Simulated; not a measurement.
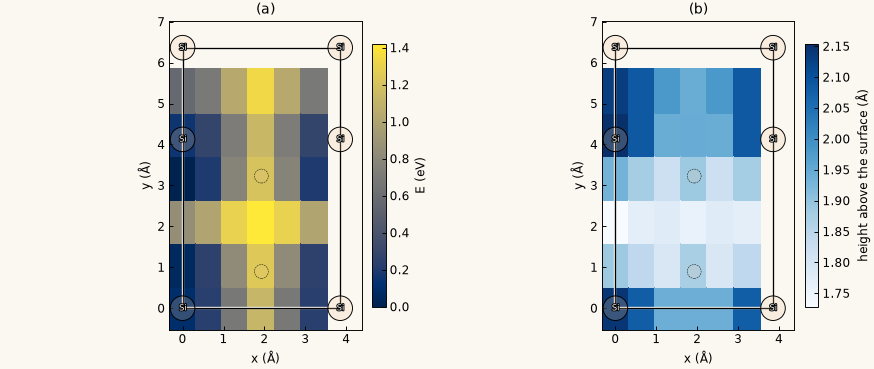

Cl on a Si(100) slab cut from the P6_3/mmc phase, its upper half relaxed before the scan (16 atoms of substrate and one adsorbate in a 2 × 1 cell). 
- Cl is moved over the surface cell; relaxed at each place: the height of the adsorbate's atoms; substrate rigid; the origin of the map has the adsorbate above Si13.
- Places are given modulo a cell vector. The map is drawn in real space over the plane of the surface.
- The scan uses a 6 × 6 grid; 24 points were computed and 12 follow by symmetry.
- Places are given in fractions of the 1 × 1 surface cell.
- All energies are given in eV relative to the lowest grid point.
- The magnetic moment jumps between some neighbouring points.
- Computed with an electronic-structure code, DFT PBE, scalar-relativistic, plane waves, PAW. Settings: cutoff 420 eV, k-mesh 4×4×1, gaussian smearing 0.05 eV, spin-polarised.

Panel (a) is the energy; panel (b) is the computed height above the surface, in Å.

The picture shows one coloured cell a grid point, labelled circles for the atoms of the top layer and small ones for the second layer, the outline of one cell of the plane.

> How does the height above the surface vary over the map, and what is it at the lowest grid point?

It runs from 1.73 Å at (0/6, 2/6) of the cell vectors [nearest 1 Si at 2.65 Å] to 2.15 Å at the top site over a surface Si atom, (0/6, 4/6) of the cell vectors. At the lowest grid point, (0/6, 3/6) of the cell vectors [nearest 1 Si at 2.15 Å], it is 1.93 Å.

PAW datasets: the set soft_1.

The run behind this (17 atoms in its input) took 87 min (wall time) on 4 threads of Arm Neoverse V1. Command: `dft run input.yaml --threads 4 --pin off --max-ram 12288MiB --backend cpu --events-out ev --progress --plain --runs-dir out`. The host was shared with other jobs. The program was a development build.
